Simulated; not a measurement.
System: Ta.

Input

```
crystal:
  lattice:
    - [-1.7008184, 1.65128, 1.65128]
    - [1.65128, -1.7008184, 1.65128]
    - [1.65128, 1.65128, -1.7008184]
  atoms:
    - { symbol: Ta, position: [0.0, 0.0, 0.0] }
kpoints:
  mp_grid: { grid: [17, 17, 17] }
scf:
  occupations: { method: fermi_dirac, width: 0.08 }
hamiltonian:
  xc: pbe
  pseudopotentials: { kind: paw }
output:
  forces: true
  stress: true
  eigenvalues: true
  efg: { contact_densities: true }
  write_density: true
  write_potential: true
  elf: true
  volumetric_format: npy
```

Launched as:

```sh
dft run input.yaml --threads 1 --pin off --max-ram 3072MiB --backend cpu --events-out ev --progress --plain --runs-dir out
```

Below, planes, directions and counts refer to the conventional cell (a = 4.74 Å, b = 4.74 Å, c = 2.77 Å, α = 90.00°, β = 90.00°, γ = 120.00°).

Space group R-3m; changed on purpose from its base cell (equal xy, yz and zx shear strains of -3 %, PAW files); computed pressure about 4 GPa in this cell; computed without spin polarisation.

Theory: DFT, PBE, PAW with the program's default frozen-core files, scalar-relativistic.

Q: Predict the valence pseudo-density and electron localisation function between the atoms.

A: Ta–Ta (2.77 Å): ρ is about 0.35 e/Å³ halfway; the ELF is about 0.30 at the midpoint.

Q: Metal or insulator at this level of theory?

A: It has no gap at the Fermi level at this level of theory.

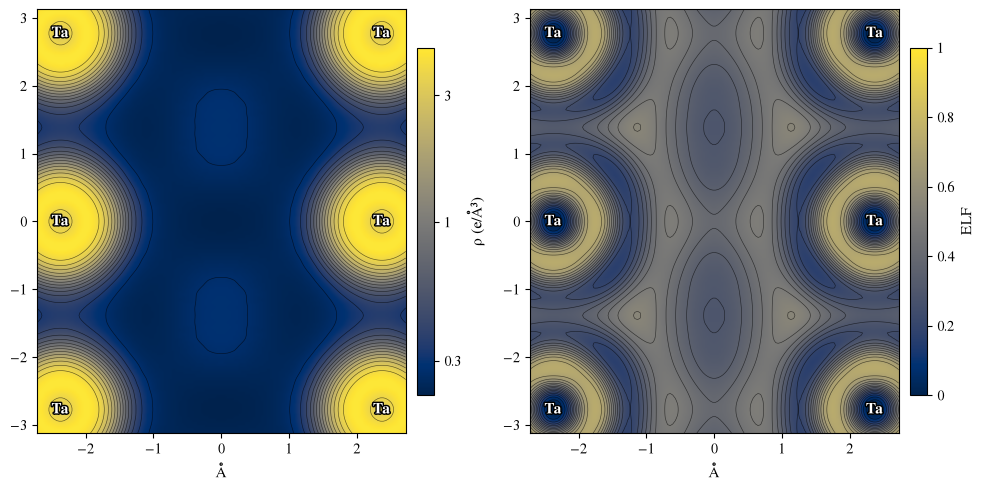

Computed valence pseudo-density and electron localisation function on the (100) plane of the conventional cell, in this order. 

Core electrons are frozen (PAW), and the valence fields are smoothed inside the atomic spheres.

Run time: the run behind this took 9.8 s on one thread of Intel Xeon Platinum 8488C (Sapphire Rapids), with a peak memory of 0.49 GiB. The host was shared with other jobs. The program was a development build.
